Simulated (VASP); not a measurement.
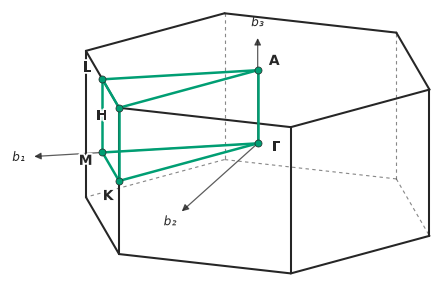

Crystal: TiSeS, a cell listed in the Materials Project, as set up for an electronic-structure calculation. The first Brillouin zone and its special points. The drawing is computed from the coordinates (standard cell, symmetry found to 0.002 Å).

Space group P3m1, No. 156; a = 3.488 Å, b = 3.488 Å, c = 6.182 Å, α = 90.00°, β = 90.00°, γ = 120.00°.

Labels and path follow the convention of Hinuma et al. (2017), as computed by seekpath; the arrows show the directions of the reciprocal primitive vectors b₁, b₂, b₃, in which coordinates are given; lengths include the factor 2π.

Q: List the special points with their coordinates and distances from Γ.

A:
| point | k₁ | k₂ | k₃ | length of k (1/Å) |
| --- | --- | --- | --- | --- |
| Γ | 0 | 0 | 0 | 0.000 |
| A | 0 | 0 | 1/2 | 0.508 |
| K | 1/3 | 1/3 | 0 | 1.201 |
| H | 1/3 | 1/3 | 1/2 | 1.304 |
| M | 1/2 | 0 | 0 | 1.040 |
| L | 1/2 | 0 | 1/2 | 1.157 |

Q: What is the zone's volume?

A: (2π)³ over the primitive cell's volume of 65.14 Å³: 3.81 Å⁻³.

The PBEsol single point behind this (3 atoms in its input) took 45 s of wall time on one MPI rank of Intel Xeon Platinum 8488C (Sapphire Rapids). Command: `mpirun -np 1 vasp_std > vasp.out`. The host was shared, so the time is rough.
